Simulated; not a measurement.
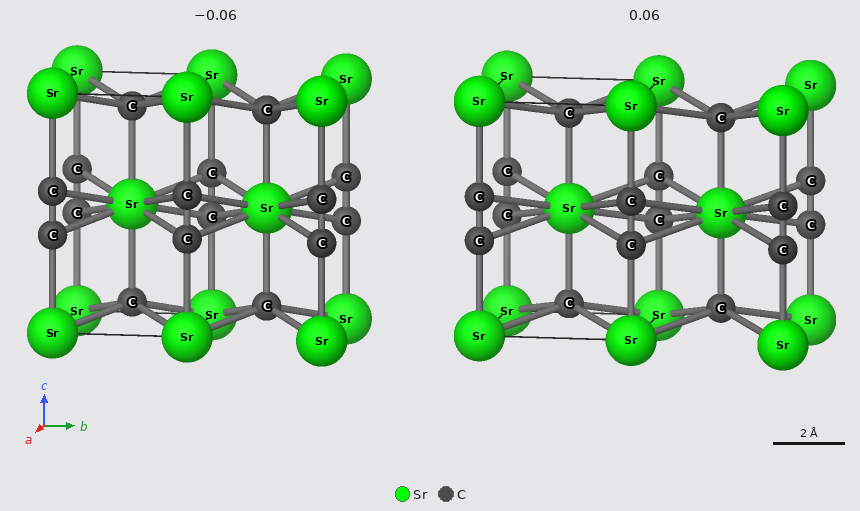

Crystalline SrC$_{2}$ (set up in I4/mmm), under biaxial strain in the a–b plane (c and atoms relaxed), with energies (extrapolated to zero smearing) counted from the relaxed crystal, which is the row at zero. The picture shows the first and the last member. A ball-and-stick model of the cell of the calculation, repeated 1 × 2 × 1 with one cell outlined, seen slightly off an axis.

Computed with an electronic-structure code: DFT PBE, scalar-relativistic, plane waves, PAW. Set-up: plane-wave cutoff 420 eV; k-point mesh 8 × 8 × 4; occupations gaussian; smearing width 0.02 eV; no spin polarisation; force threshold 0.008 eV/Å.

| strain | energy (meV/atom) | a (Å) | c (Å) | band gap (eV) |
| --- | --- | --- | --- | --- |
| −0.06 | 57.06 | 3.876 | 6.887 | 1.20 |
| −0.04 | ? | ? | ? | ? |
| −0.02 | 5.45 | 4.041 | 6.832 | 1.55 |
| 0.0 | 0.00 | 4.123 | 6.806 | 1.69 |
| 0.02 | 4.65 | 4.206 | 6.781 | 1.83 |
| 0.04 | 17.34 | 4.288 | 6.757 | 1.95 |
| 0.06 | 36.32 | 4.371 | 6.734 | 2.06 |

Q: Estimate the missing row from the others, and compare with the calculation.

A: A parabola through three neighbouring rows (−0.06, −0.02, 0.0) gives, with Lagrange weights, (0.3333)(57.06) + (1.0000)(5.45) + (−0.3333)(0.00) = 24.47 meV/atom. The calculation gives 23.46 meV/atom (a = 3.958 Å, c = 6.859 Å). The estimate is 1.01 meV/atom too high. For the gap a parabola through the rows −0.06, −0.02, 0.0 gives 1.39 eV, and the calculation 1.38 eV (semilocal gaps, lower than measured ones as a rule). From the first member to the last: C–Sr 2.812 → 3.154 Å, C–Sr 2.814 → 2.736 Å.

The whole series:

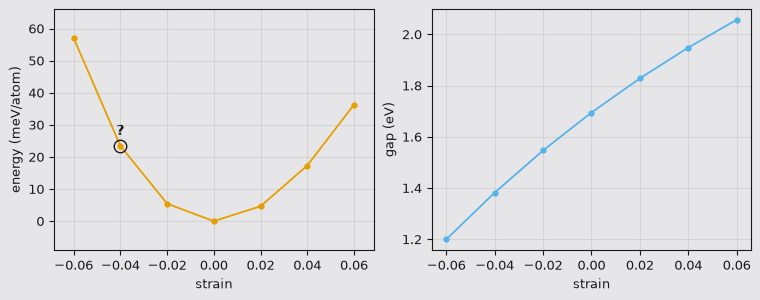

Wall-clock times with 6 atoms in the input, where recorded: PBE single point, 5.6 s; PBE cell relaxation (6 runs), 18 to 23 s each. They ran on one thread (processor not recorded). Launch command of the longest: `dft run input.yaml --threads 1 --pin off --max-ram 1331MiB --backend cpu --events-out ev --progress --plain --runs-dir out`. Each time covers all that its run computed. The program was a development build.
